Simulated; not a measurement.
Run report: SiO₂, single-point calculation (part 2 of 2)

The same run, continued: SiO₂ (slab, 21 atoms in the cell); DFT r2SCAN, scalar-relativistic, plane waves, PAW, no spin polarisation; cutoff 500 eV, 6×5×1 k-mesh, Gaussian smearing of 0.05 eV. The structure derives from an entry of the Crystallography Open Database. It belongs to a series of runs on one base structure; here: (1 0 0) slab cut from the bulk.

Geometry of the input (Å; fractional positions):
```
4.9207  0.0000  0.0000
0.0000  5.4147  0.0000
0.0000  0.0000  24.7505
O  0.8412  0.8822  0.3030
Si 0.0311  0.6667  0.3278
O  0.8412  0.4511  0.3526
O  0.2214  0.7845  0.3742
O  0.4374  0.2155  0.3990
Si 0.7344  0.3333  0.4085
Si 0.2344  0.0000  0.4193
O  0.9374  0.1178  0.4289
O  0.7214  0.5489  0.4537
O  0.3412  0.8822  0.4752
Si 0.5311  0.6667  0.5000
O  0.3412  0.4511  0.5248
O  0.7214  0.7845  0.5463
O  0.9374  0.2155  0.5711
Si 0.2344  0.3333  0.5807
Si 0.7344  0.0000  0.5915
O  0.4374  0.1178  0.6010
O  0.2214  0.5489  0.6258
O  0.8412  0.8822  0.6474
Si 0.0311  0.6667  0.6722
O  0.8412  0.4511  0.6970
```

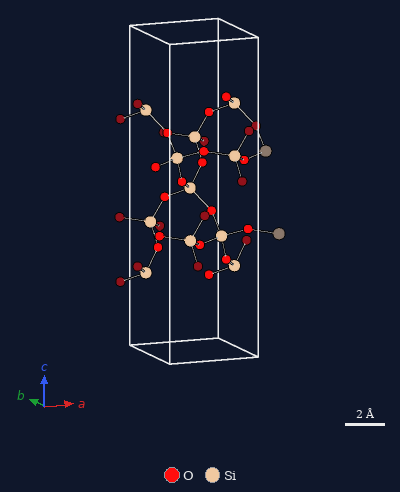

*The structure (ball-and-stick view of the cell of the calculation, with the vacuum cut short, seen slightly off an axis; neighbours outside the cell are drawn fainter). An atom can appear more than once, as a periodic image.*

### Output, continued
```
--- Per-component energies (eV) ---
  E_band       = -1271.306414
  E_kinetic    = 2812.733445
  E_local      = -69862.380576  (includes V_loc(G=0)·N_el)
  E_nonlocal   = 826.277752
  E_hartree    = 33615.233763
  E_xc         = -1393.055314
  E_vxc        = -1845.309591  (∫ρ·V_xc dr)
  E_paw        = -5888.635145  (= ΣΔE_a)
  E_vpaw       = -550.988184  (= ΣTr[D̂ρ^β])
  E_aug_tail   = 0.014799  (compensation charges beyond the density's cutoff)
  E_vtau       = 117.877930  (kinetic-family band-sum trace: ∫τ·v_τ [+ j·A + Jᵃ·Aᵃ] dr)
  E_efield     = 0.000000  (sawtooth field / dipole correction)
  E_vefield    = 0.000000  (∫n·V_field dr)
  E_ewald      = 27440.042311
  E_core_change = -0.982204  (= ΣΔE_core)
  E_smearing   = -0.000000  (= −TS)
  E_closure    = -0.000000  (closes the sum)
  Σ components = -12450.751170   (vs F -12450.751170, Δ=0.00e0)
--- Forces (eV/Å), atoms counted from 1 ---
  atom   1  O      2.26928194    -2.39792576    -0.30510595
  atom   2  Si    -4.38577706     4.22737775     0.93989788
  atom   3  O      0.96713266    -0.53432613    -0.44844316
  atom   4  O      0.93607388    -1.08240734    -0.08852394
  atom   5  O     -0.01276224     0.12334186    -0.00963174
  atom   6  Si     0.14922659    -0.40380429     0.03777621
  atom   7  Si    -0.00631710     0.13987570    -0.11957162
  atom   8  O      0.09407169    -0.05622501     0.07734324
  atom   9  O      0.00817887    -0.01723532    -0.05919704
  atom  10  O     -0.01312944    -0.00707869    -0.00569764
  atom  11  Si    -0.01206982    -0.00000061     0.00000141
  atom  12  O     -0.01313303     0.00707006     0.00569788
  atom  13  O      0.00817855     0.01725650     0.05919450
  atom  14  O      0.09406934     0.05621750    -0.07734465
  atom  15  Si    -0.00632105    -0.13985896     0.11959070
  atom  16  Si     0.14923191     0.40380142    -0.03775129
  atom  17  O     -0.01276219    -0.12335104     0.00963084
  atom  18  O      0.93607969     1.08241715     0.08847177
  atom  19  O      0.96713016     0.53434717     0.44838274
  atom  20  Si    -4.38558662    -4.22718780    -0.93986354
  atom  21  O      2.26916301     2.39776486     0.30522256
  max |Σ_I F_I| component: 7.92e-5 eV/Å
--- Stress (GPa, compression-positive) ---
       -1.414890       0.000042      -0.000021
        0.000042      -1.319052      -0.269716
       -0.000022      -0.269719      -0.239777
  P = ⅓ Tr σ = -0.9912 GPa (-9.912 kbar)
--- Band table (eV; the first three rows and the last of 16) ---
  k-point 0: bands = ["-25.0444", "-24.7865", "-23.9892", "-23.6686", "-23.6435", "-23.5681", "-23.5004", "-23.0899", "-23.0523", "-23.0465", "-22.9896", "-22.9781", "-19.8880", "-19.8874", "-13.1754", "-13.0994", "-12.8357", "-11.9995", "-11.7400", "-10.3280", "-10.2528", "-10.2183", "-10.2023", "-10.1675", "-9.8826", "-9.5882", "-7.8773", "-7.7614", "-7.6938", "-7.5881", "-7.5422", "-7.4008", "-7.3106", "-7.2371", "-6.9912", "-6.7800", "-6.6982", "-6.6618", "-6.3570", "-6.3285", "-5.9276", "-5.8883", "-5.8851", "-5.8465", "-5.7166", "-5.6213", "-5.4886", "-5.2862", "-5.1734", "-5.0260", "-4.9891", "-4.8971", "-3.4667", "-3.4630", "-2.9425", "-2.9420", "-1.1995", "-1.1510", "2.5947", "3.8149", "4.3518", "4.4364", "4.9176", "5.2234", "5.2492", "5.4753", "5.4811", "5.6319", "5.7206", "5.8742", "5.9992", "6.2181", "6.2416", "6.5219", "6.7029", "7.1209", "7.2638"]
  k-point 1: bands = ["-24.9717", "-24.7380", "-24.1057", "-23.8769", "-23.8412", "-23.3903", "-23.2619", "-23.0955", "-23.0661", "-23.0394", "-22.9866", "-22.9754", "-19.8926", "-19.8918", "-13.5649", "-13.2605", "-12.2502", "-11.7927", "-11.6763", "-10.6175", "-10.3519", "-10.2289", "-10.2174", "-10.0428", "-9.8248", "-9.6822", "-7.9192", "-7.8189", "-7.6219", "-7.5306", "-7.4789", "-7.4098", "-7.3314", "-7.1859", "-6.8637", "-6.8015", "-6.6864", "-6.5484", "-6.4543", "-6.3351", "-6.1557", "-6.0387", "-5.9135", "-5.8368", "-5.7261", "-5.5767", "-5.4632", "-5.2362", "-5.1446", "-5.0517", "-4.9588", "-4.8849", "-3.4487", "-3.4451", "-2.9631", "-2.9604", "-1.1359", "-1.1064", "2.8824", "3.9642", "4.4732", "4.4947", "4.9576", "5.0793", "5.2459", "5.4732", "5.5525", "5.6185", "5.7604", "5.9445", "6.0054", "6.2092", "6.3981", "6.5853", "6.6884", "6.8699", "7.0412"]
  k-point 2: bands = ["-24.7652", "-24.6311", "-24.4421", "-24.0982", "-23.8705", "-23.2718", "-23.1105", "-23.0813", "-23.0781", "-23.0317", "-22.9834", "-22.9711", "-19.9001", "-19.8991", "-13.8840", "-13.3670", "-11.8270", "-11.3744", "-11.3207", "-10.9583", "-10.6994", "-10.2736", "-10.1741", "-10.1329", "-9.9193", "-9.6012", "-7.8965", "-7.8570", "-7.6315", "-7.5224", "-7.4701", "-7.3562", "-7.1870", "-7.0691", "-6.8529", "-6.7967", "-6.6622", "-6.5831", "-6.4045", "-6.3771", "-6.2964", "-6.1718", "-6.1324", "-5.9286", "-5.6297", "-5.5112", "-5.3990", "-5.2109", "-5.0889", "-5.0485", "-4.9701", "-4.9200", "-3.4179", "-3.4148", "-2.9966", "-2.9928", "-1.0491", "-1.0375", "3.6172", "4.1643", "4.4281", "4.8684", "4.9200", "5.1442", "5.2403", "5.4218", "5.5564", "5.6598", "5.7645", "6.0317", "6.1025", "6.1547", "6.4082", "6.4306", "6.5456", "6.7349", "6.8254"]
  k-point 15: bands = ["-24.6106", "-24.3677", "-24.3502", "-24.1689", "-23.6791", "-23.5341", "-23.5067", "-23.0922", "-23.0703", "-23.0579", "-23.0553", "-23.0461", "-19.8998", "-19.8996", "-13.0893", "-12.5864", "-12.5760", "-12.0759", "-11.2367", "-11.0731", "-10.9670", "-10.1047", "-9.8406", "-9.8046", "-9.7694", "-9.7432", "-8.1825", "-8.0868", "-7.9997", "-7.8973", "-7.4093", "-7.3028", "-7.2122", "-6.9889", "-6.8715", "-6.7086", "-6.6544", "-6.5768", "-6.1767", "-6.0703", "-6.0258", "-5.8903", "-5.8392", "-5.7995", "-5.7397", "-5.6176", "-5.5821", "-5.4323", "-5.3883", "-5.1756", "-5.1293", "-5.0667", "-3.3625", "-3.3620", "-3.0290", "-3.0280", "-0.9430", "-0.9393", "4.6070", "4.9392", "5.0831", "5.2132", "5.2887", "5.3626", "5.6099", "5.7912", "5.8615", "5.9900", "6.0790", "6.2789", "6.4383", "6.4597", "6.6450", "6.9178", "6.9393", "7.0031", "7.1311"]
```

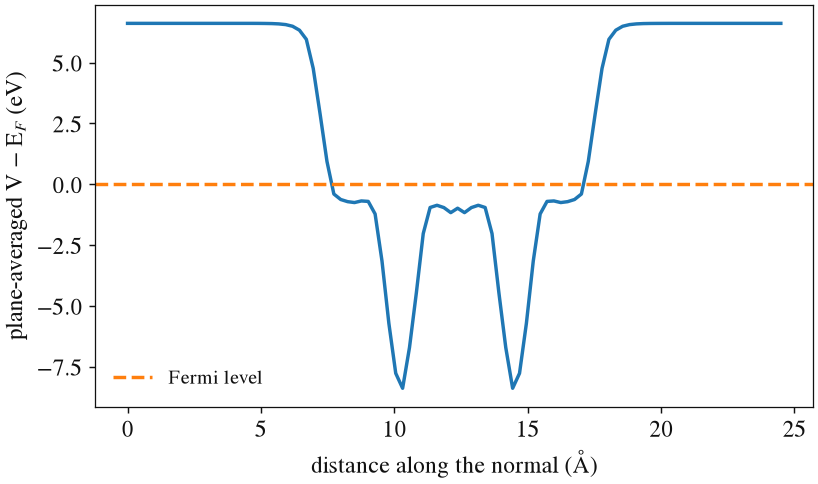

*Plane average of the electrostatic potential energy of an electron across the cell, from the Fermi level.*

The vacuum level lies 6.62 eV above the Fermi level.

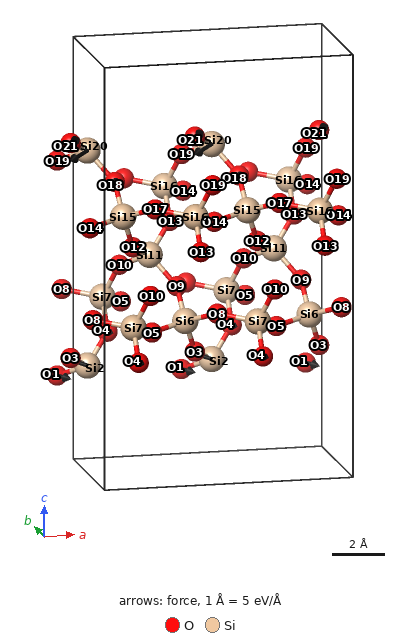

*Forces on the atoms as black arrows (ball-and-stick view of the 2 × 1 repeat of the cell, with the vacuum cut short, seen slightly off an axis; bonded neighbours outside the cell are drawn too; atoms are numbered from 1 in the order of the input); the smallest are left out.*

The largest act on Si2, Si20 (6.16 eV/Å); O1, O21 (3.32 eV/Å). The geometry is not a stationary point of this energy.

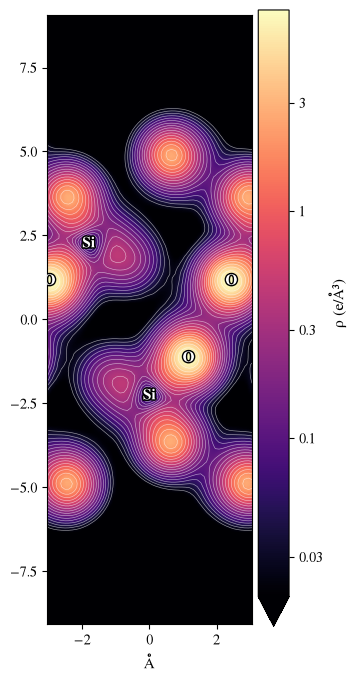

*Valence charge density (pseudo) on the (100) plane of the calculation cell, a cut from vacuum to vacuum.*

Atoms in the plane: Si and O. Si–O (1.62 Å): ρ is about 1.3 e/Å³ halfway. The density dies away to nearly zero in the vacuum. The fields are those of the smooth PAW valence density.

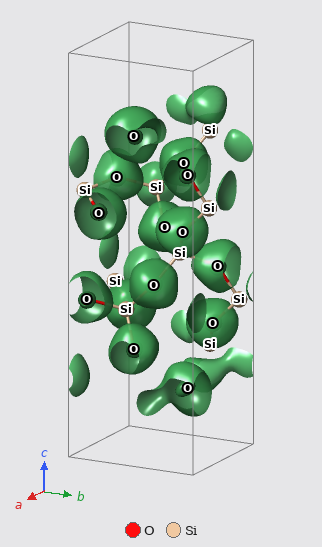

*Isosurface of the ELF at 0.65 (green), seen at an oblique angle. Core shells and regions of very low density are left out. Sticks mark near contacts.*

Values along some short contacts: Si–O (1.61 Å): the ELF peaks at about 0.85 between the atoms, which marks a polar covalent bond.

Timing: the r2SCAN single point behind this (21 atoms in its input) took 65 s of wall time on 2 threads of Intel Xeon 6975P-C (Granite Rapids), with a peak memory of 2.2 GiB. Launch command: `dft run input.yaml --threads 2 --pin off --max-ram 5120MiB --backend cpu --events-out ev --progress --plain --runs-dir out`. The host was shared with other jobs. The program was a development build.
